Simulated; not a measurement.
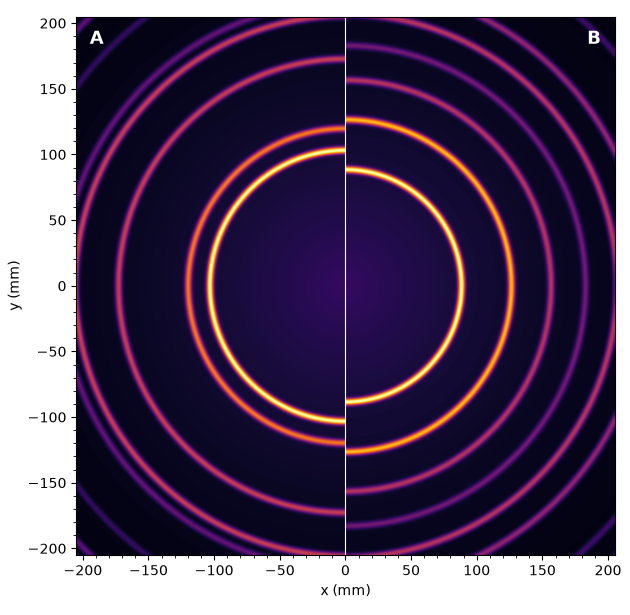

Simulated X-ray powder rings on a flat area detector normal to the beam: λ = 0.4133 Å, sample-to-detector distance 520 mm, axes in mm from the beam centre, for a fine-grained powder without texture. Kinematic intensities with B = 0.8 Å² for all atoms, without absorption; brightness goes as intensity to the power 0.5, clipped at the top. Reflections closer than the ring width show as one ring. The left and right halves show two different samples, each scaled to its strongest ring.

Structure 1:
```
CELL_PARAMETERS angstrom
2.45574 0.00000 0.00000
0.00000 2.45574 0.00000
0.00000 0.00000 2.45574
ATOMIC_POSITIONS crystal
Cu 0.00000 0.00000 0.00000
```

Structure 2:
```
Cu
1.0
     3.66022    0.00000    0.00000
     0.00000    3.66022    0.00000
     0.00000    0.00000    3.66022
Cu
4
Direct
  0.00000 0.00000 0.00000
  0.00000 0.50000 0.50000
  0.50000 0.00000 0.50000
  0.50000 0.50000 0.00000
```

Origins: 1, the geometry relaxed with DFT, BLYP, plane waves (420 eV) with PAW, scalar-relativistic; the starting structure was generated, so it need not be a known form of this composition; 2, the end point of a relaxation with the program, DFT, revPBE, plane waves (420 eV) with PAW, scalar-relativistic.

Q: Which structure gives which half?

A: Half A is structure 2 (Cu): 111 at 103.2 mm (d = 2.11 Å), 200 at 119.7 mm (d = 1.830 Å), 220 at 172.8 mm (d = 1.294 Å).
Half B is structure 1 (Cu): 100 at 88.5 mm (d = 2.46 Å), 110 at 126.5 mm (d = 1.736 Å), 111 at 156.6 mm (d = 1.418 Å), 200 at 182.9 mm (d = 1.228 Å).

Wall-clock times: revPBE relaxation, 4.5 s on 4 threads (processor not recorded); BLYP relaxation, 6.3 s on 2 threads of Arm Neoverse N1. This isn't a like-for-like benchmark. Some hosts were shared, so the times are rough. The program was a development build.
